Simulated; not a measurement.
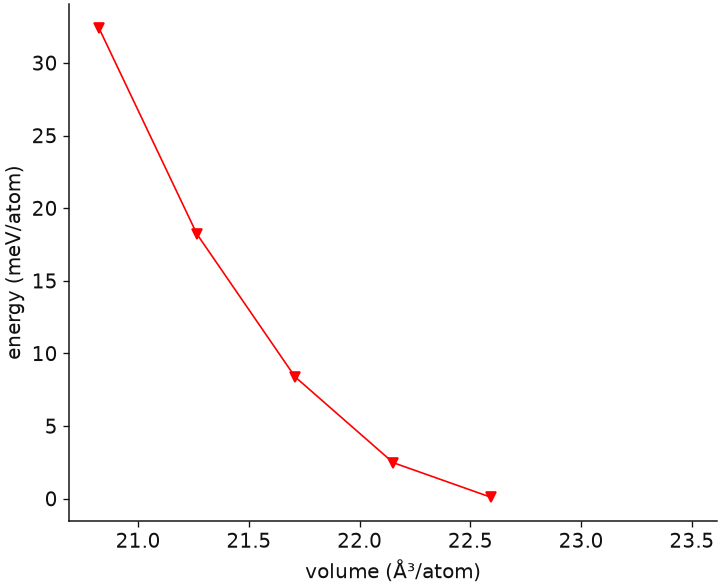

The figure shows the energy against volume for GeSe, space group Fm-3m (No. 225).

The given structure:
```
Se Ge
1.0
     0.00000    2.80845    2.80845
     2.80845    0.00000    2.80845
     2.80845    2.80845    0.00000
Se Ge
1 1
Direct
  0.50000 0.50000 0.50000
  0.00000 0.00000 0.00000
```

Calculation: plane-wave DFT, no spin polarisation; energies at scaled volumes of the given cell, shape and fractions fixed, counted from the fit's minimum, third-order Birch-Murnaghan fit. Level: PBE.

| setting | value |
| --- | --- |
| k mesh | 8×8×8 |
| occupations | Fermi–Dirac |
| smearing width | 0.05 eV |
| potentials | built-in PAW |
| wave cutoff | 420 eV |
| density cutoff | 1680 eV |

The points at volume 23.04 Å³/atom and 23.48 Å³/atom are left out of the plot. What values does the calculation give there?

```csv
volume (Å³/atom),energy (meV/atom)
23.04,0.87
23.48,4.51
```

Time and hardware: a run of the PBE equation of state behind this (2 atoms in its input) took 8.6 s on one thread of Intel Xeon at 2.3 GHz. The host was shared, so the time is rough. The program was a development build.
